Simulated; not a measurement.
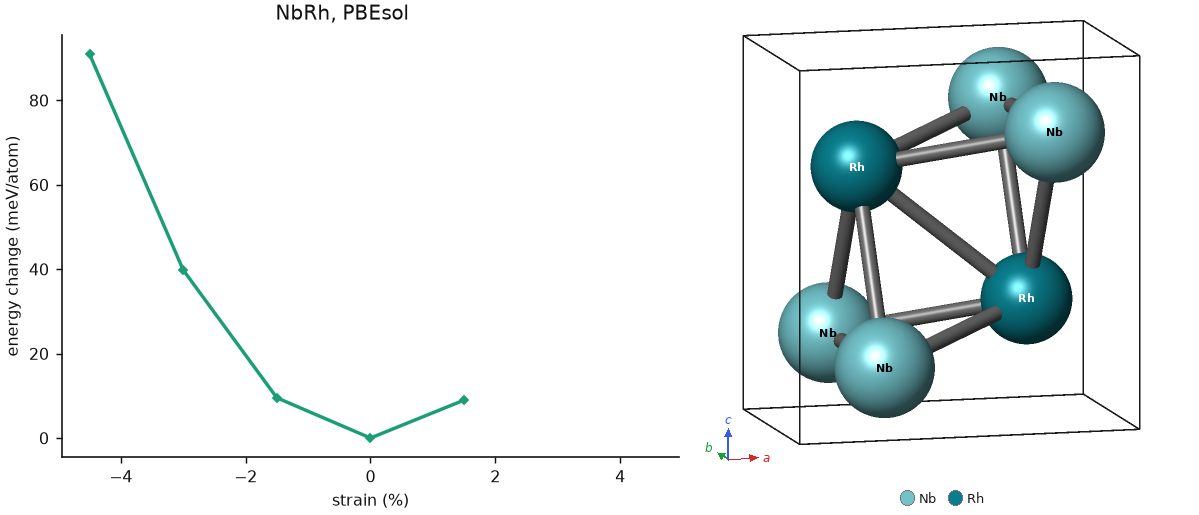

The plot gives the computed energy change against strain for NbRh, space group Pmma (No. 51). The cell is drawn beside the plot.

Cell as given: a = 4.517 Å, b = 2.803 Å, c = 4.864 Å, α = 90.00°, β = 90.00°, γ = 90.00°; 4 atoms.

Computed with an electronic-structure code: energy, stress and cell of a relaxed crystal along a series of strains, atoms and what the cell freedom names relaxed within the symmetry; plane waves with PAW datasets, Γ-centred k mesh; energies extrapolated to zero smearing. Level: PBEsol, no spin polarisation.

wave cutoff 420 eV; k mesh 12×18×12; occupations Gaussian; smearing width 0.1 eV; strain kind biaxial in the ab plane; cell freedom length and tilt of c free.

The points at strain 3.0 % and 4.5 % are left out of the plot. What values does the calculation give there?

| strain (%) | energy change (meV/atom) |
| --- | --- |
| 3.0 | 33.62 |
| 4.5 | 69.95 |

Note: given cell holds a small stress on this mesh.

Wall times with 4 atoms in the input: PBEsol single point, 44 s; PBEsol cell relaxation (6 runs), 3.6 to 6.2 min each. They ran on one thread of Arm Neoverse V1. This isn't a like-for-like benchmark. The hosts were shared with other jobs. The program was a development build.
